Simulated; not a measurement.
# Ni3Sb (Fm-3m): test of the smearing width, by script

How much does the smearing width move the energy of Ni3Sb (Fm-3m)? The task is a test of the smearing width, for Ni3Sb (Fm-3m).

Computed with an electronic-structure code, driven from Python. Level of theory: DFT PBEsol, plane waves, PAW.

## 1. Starting point

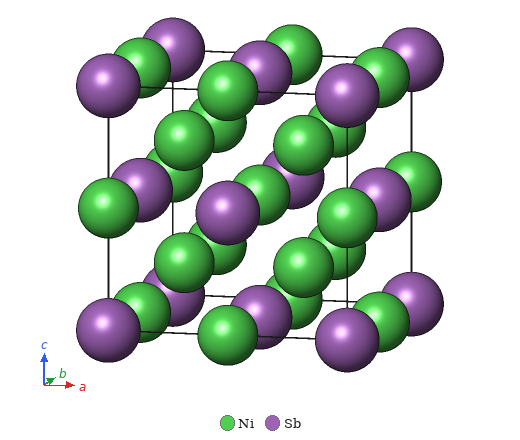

The structure that the script starts from, seen slightly off an axis (nickel green, antimony purple). The cell is the conventional one. Atoms on cell faces are repeated.

The script holds or builds the structure itself.

## 2. Script

File smear.py:

```python
"""How the energy of Ni3Sb depends on the smearing."""

import dft as az
from tabulate import tabulate

structure = (
    az.Lattice.fcc(5.864107)
    .space_group(225)
    .atom("Ni", (0.5, 0.0, 0.0))
    .atom("Ni", (0.25, 0.75, 0.75))
    .atom("Sb", (0.0, 0.0, 0.0))
    .primitive()
    .moments(Ni=1.0)
)

job = structure.calculation()
job = job.kpoints(8, 8, 8)
job = job.functional("PBEsol")
job = job.spin("collinear").basis(34 * az.Ry)

rows = []
for value in [0.25, 0.15, 0.1, 0.05, 0.025]:
    rep = job.occupations("cold", width=value).run().report
    rows.append((value, rep["free_energy_ev"] / len(rep["lattice"]["sites"]), rep["n_iterations"], rep["magnetization_mub"], rep["n_kpoints"]))

print(tabulate(rows, headers=["width (eV)", "F/atom (eV)", "iterations", "moment (muB)", "k-points"], floatfmt=".4f", tablefmt="github"))

# the last row is the reference
for row in rows[:-1]:
    shift = 1000 * (row[1] - rows[-1][1])
    print(f"{row[0]}: {shift:+.2f} meV/atom" + ("  (within 2 meV)" if abs(shift) < 2 else ""))
```

## 3. Launch

Command:

```bash
python smear.py
```

Standard output:

```text
RunWarning: the starting moments were not kept: the SCF closed with an absolute magnetisation of 2.8e-6 μB, where they sum to 3 μB in size (3 sites). That is at most 0.1 of that sum. Measured as dr2_m measures the in/out step, that magnetisation stands 9.4e-12 eV from none, at or under the dr2_threshold of 1.0e-7 eV: it is no larger than a step whose dr2_m would equal this threshold. The system [...]
|   width (eV) |   F/atom (eV) |   iterations |   moment (muB) |   k-points |
|--------------|---------------|--------------|----------------|------------|
|       0.2500 |    -5955.8828 |           17 |        -0.0000 |         29 |
|       0.1500 |    -5955.8854 |           16 |        -0.0000 |         29 |
|       0.1000 |    -5955.8860 |           17 |        -0.0000 |         29 |
|       0.0500 |    -5955.8867 |           16 |         0.0000 |         29 |
|       0.0250 |    -5955.8868 |           14 |         0.0000 |         29 |
0.25: +4.02 meV/atom
0.15: +1.47 meV/atom  (within 2 meV)
0.1: +0.79 meV/atom  (within 2 meV)
0.05: +0.09 meV/atom  (within 2 meV)
```

(Warnings from the package without file and line, shortened, repeats left out.)

Wall time 33 s (1 thread of Intel Xeon 6975P-C (Granite Rapids), shared host); peak memory 0.55 GiB.

## 4. The runs side by side

One row for each of the 5 runs:

| run | width (eV) | energy from run 5 (meV/atom) | the same at zero width (meV/atom) | SCF cycles | CPU time (s) |
| --- | --- | --- | --- | --- | --- |
| 1 | 0.25 | 4.02 | 0.52 | 17 | 6.6 |
| 2 | 0.15 | 1.47 | 0.67 | 16 | 6.1 |
| 3 | 0.1 | 0.79 | 0.32 | 17 | 6.7 |
| 4 | 0.05 | 0.09 | -0.13 | 16 | 6.6 |
| 5 | 0.025 | 0.00 | 0.00 | 14 | 6.1 |

Energies are free energies F = E - TS of the smeared occupations. 

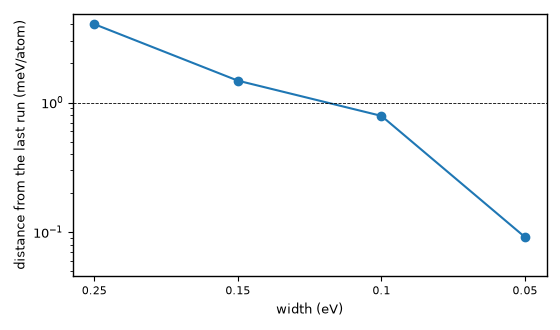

How far each run lies from the last one; the dashed line marks 1 meV/atom.

## 5. What came out

| quantity | value |
| --- | --- |
| runs compared | 5 |
| last run but one, from the last | +0.09 meV/atom |
| within 5 meV/atom of the last run from | 0.25 |

In words: Going from 0.025 to 0.25 eV changes F by +4.0 meV an atom. This scheme is built to cancel the term in the square of the width, but that needs a smooth density of states and a fine mesh, and here a sizeable shift remains. The SCF didn't keep the moments it started from (some shrank, vanished or turned); what is printed is the state reached. For a metal this k-point mesh is coarse: on a finer one energies can move by several to tens of meV an atom and pressures by half a GPa or more, differences at one mesh by less. The overall sign of a collinear moment is arbitrary, and semilocal functionals can give small moments to compounds that are paramagnetic. The narrowest width needs the finest mesh, so the last row is no converged reference. This cell is a computed structure, which may not be the phase found in nature. The starting moments were not kept in at least one run, so it stands on a weaker or other magnetic state than the one typed.
